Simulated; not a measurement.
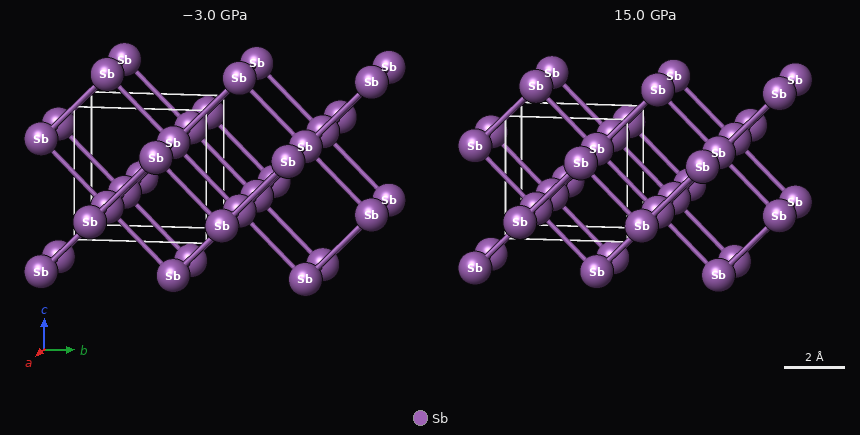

Crystalline Sb (set up in P2_1/m), relaxed (cell and atoms) at several target pressures. The picture shows the first and the last member. The picture is a ball-and-stick view of the cell of the calculation, repeated 1 × 2 × 1 with one cell outlined, seen slightly off an axis.

Computed with an electronic-structure code: DFT PBE, scalar-relativistic, plane waves, PAW. Settings: plane-wave cutoff 420 eV; k-point mesh 14 × 10 × 10; occupations gaussian; smearing width 0.1 eV; no spin polarisation; cell and atoms relaxed; force threshold 0.008 eV/Å.

```json
{"pressure (GPa)": "−3.0", "volume (Å³/atom)": "32.033", "a (Å)": "3.177", "b (Å)": "4.491"}
{"pressure (GPa)": "0.0", "volume (Å³/atom)": "30.052", "a (Å)": "3.110", "b (Å)": "4.396"}
{"pressure (GPa)": "3.0", "volume (Å³/atom)": "28.617", "a (Å)": "3.062", "b (Å)": "4.324"}
{"pressure (GPa)": "8.0", "volume (Å³/atom)": "?", "a (Å)": "?", "b (Å)": "?"}
{"pressure (GPa)": "15.0", "volume (Å³/atom)": "25.076", "a (Å)": "2.932", "b (Å)": "4.136"}
```

### Fill in the missing row.

Murnaghan's form V = V₀(1 + B′P/B₀)^(−1/B′), with V₀ = 30.052 Å³ from the row at zero pressure, fits the other rows with B₀ = 54.1 GPa and B′ = 4.43 (largest miss 0.019 Å³). At 8.0 GPa it gives 30.052 × (1 + 4.43 × 8.0/54.1)^(−1/4.43) = 26.821 Å³ per atom. The calculation gives 26.806 Å³/atom (a = 2.998 Å, b = 4.229 Å). The estimate is 0.015 Å³/atom too high. From the first member to the last: Sb–Sb 3.176 → 2.925 Å.

The whole series:

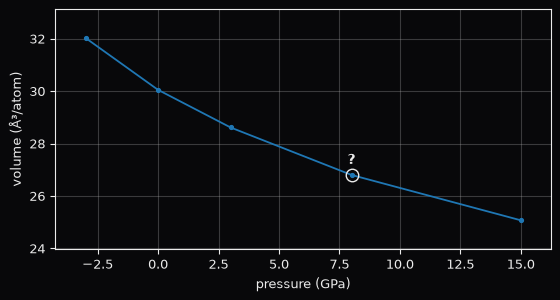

Cost: 5 of the runs behind this (inputs of 2 atoms) took 98 s to 2.5 min of wall time each (median 2 min), on one thread (processor not recorded). Of these: PBE cell relaxation, 2.5 min. The program was a development build.
